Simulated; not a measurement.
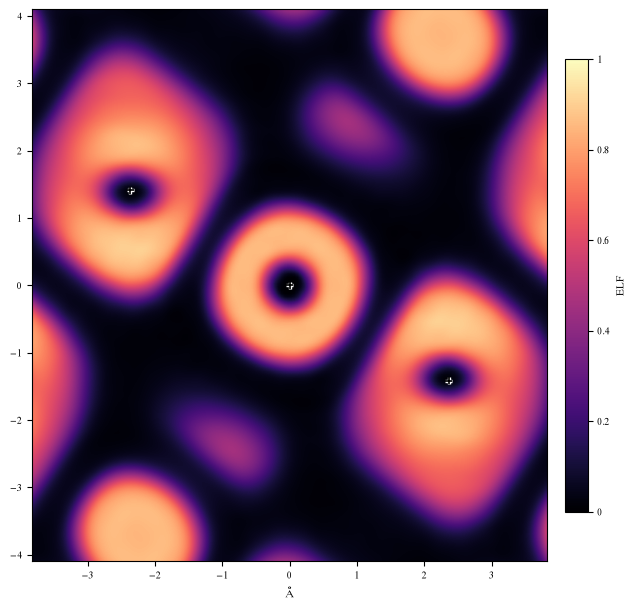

The electron localisation function on a plane through atoms (crosses mark nuclei in the plane).

These are results of DFT PBEsol, scalar-relativistic, plane waves, PAW, not measurements.

Candidates:
A. BaGe, a = 5.05 Å, b = 12.25 Å, c = 4.32 Å, α = 90.00°, β = 90.00°, γ = 90.00°. Space group Cmcm; changed on purpose from its base cell (volume × 1.06, shape and atoms relaxed).
B. SrC₂, a = 6.96 Å, b = 4.32 Å, c = 7.88 Å, α = 90.00°, β = 107.95°, γ = 90.00°. Space group C2/c; changed on purpose from its base cell (uniaxial strain along c, a, b and atoms relaxed: +2.0 %).

Which candidate gave the map?

Answer. Candidate B: SrC₂ on the (010) plane of the conventional cell, which holds Sr and C. Sr–C (2.76 Å): the ELF peaks at about 0.80 in the valence shell of C, 0.8 Å from its nucleus, and drops to about 0.10 between the two atoms: no shared electron pair shows on this line.

Of two timed runs behind this (inputs of 4 to 12 atoms), the shorter took 96 s of wall time and the longer 5.5 min, on one thread of Intel Xeon 6975P-C (Granite Rapids) or Intel Xeon Platinum 8259CL (Skylake/Cascade Lake). The hosts were shared, so the times are rough. The program was a development build.
